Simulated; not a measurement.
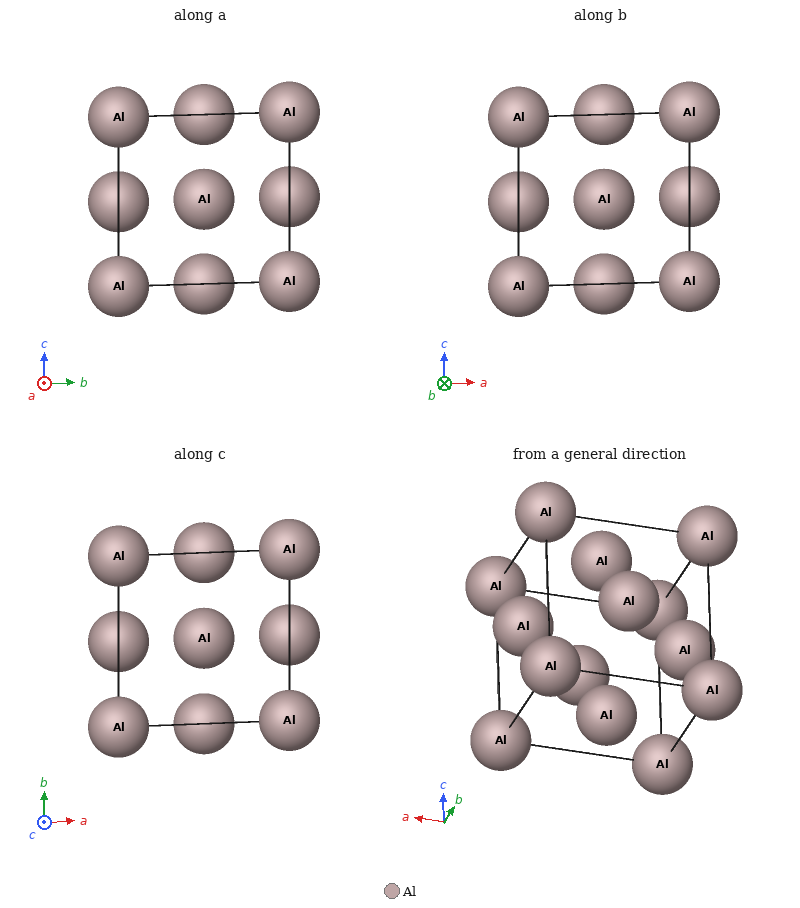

We look at a spheres-only model of the crystal along the a axis, along the b axis, along the c axis and from a general direction. Thin lines show the drawn cell (a repeat of the simulation cell), with boundary atoms drawn in all their periodic places.

Lattice: a = 4.00 Å, b = 4.00 Å, c = 3.96 Å, α = 88.24°, β = 88.24°, γ = 87.70°.

Question: How many atoms make up the cell?

Answer: 4 (aluminium), counting shared atoms by their share.

Question: Name the symmetric structure of which this is a distorted version.

Answer: Strictly the space group is C2/m (No. 12, within 0.01 Å). It is a distorted form of a face-centred cubic structure, space group Fm-3m (No. 225) within 0.25 Å: face-centred cubic (Cu type).

Provenance: a structure based on an entry of the Crystallography Open Database. It was relaxed with DFT PBEsol, scalar-relativistic, plane waves, PAW under a constraint or pressure on the cell, so some stress remains.

Run time: the PBEsol cell relaxation behind this needed 22 s of wall time on one thread (processor not recorded). The program was a development build.
